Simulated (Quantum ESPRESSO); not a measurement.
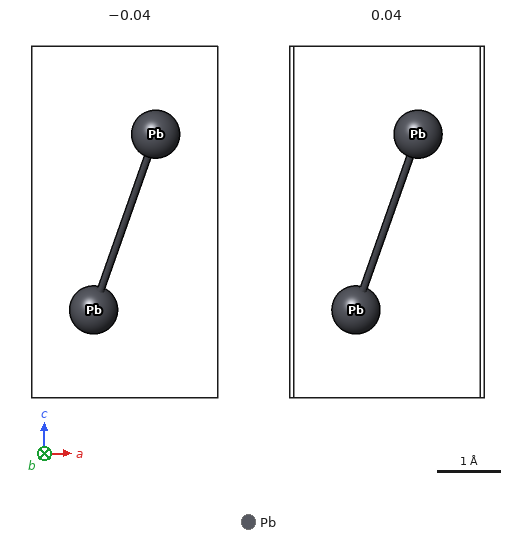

Solid Pb (set up in P2_1/m), held at several strains, with the atoms relaxed (per unit of the tabulated number the cell is strained by 0.5 along [3 2 0], −0.5 along [−1 3 0]). The picture shows the first and the last member. The picture is a ball-and-stick view of the cell of the calculation, seen along the b axis.

Computed with Quantum ESPRESSO 7.5: PBEsol, GBRV 1.5 PBEsol. Set-up: plane-wave cutoff 612.3 eV; k-point mesh 9 × 9 × 5; occupations fermi-dirac; smearing width 0.05 eV; no spin polarisation.

| strain | energy (meV/atom) |
| --- | --- |
| −0.04 | 1.94 |
| −0.02 | 0.56 |
| −0.01 | 0.15 |
| 0 | 0.00 |
| 0.01 | 0.15 |
| 0.02 | ? |
| 0.04 | 1.94 |

**One row is withheld. What does the calculation give there?**

A parabola through three neighbouring rows (0, 0.01, 0.04) gives, with Lagrange weights, (−0.5000)(0.00) + (1.3333)(0.15) + (0.1667)(1.94) = 0.52 meV/atom. The calculation gives 0.56 meV/atom. The estimate is 0.04 meV/atom too low. From the first member to the last: Pb–Pb 3.540 → 3.420 Å, Pb–Pb 3.420 → 3.540 Å, Pb–Pb 3.463 → 3.422 Å.

The whole series:

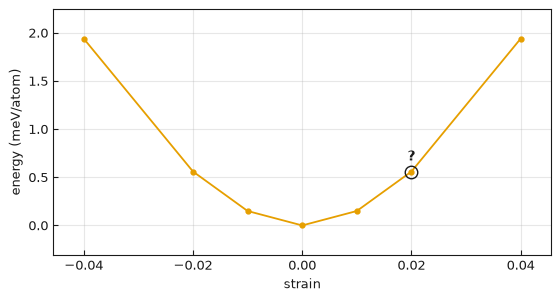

Whether another phase lies lower wasn't checked.

Time and hardware: 7 timed runs behind this (PBEsol relaxation; inputs of 2 atoms) took 13 to 59 s of wall time each (median 50 s), on 2 MPI ranks of Intel Xeon at 2.7 GHz. Launch command: `OMP_NUM_THREADS=1 mpirun -n 2 pw.x -nk 2 -in pw.in > pw.out`. The hosts were shared with other jobs.
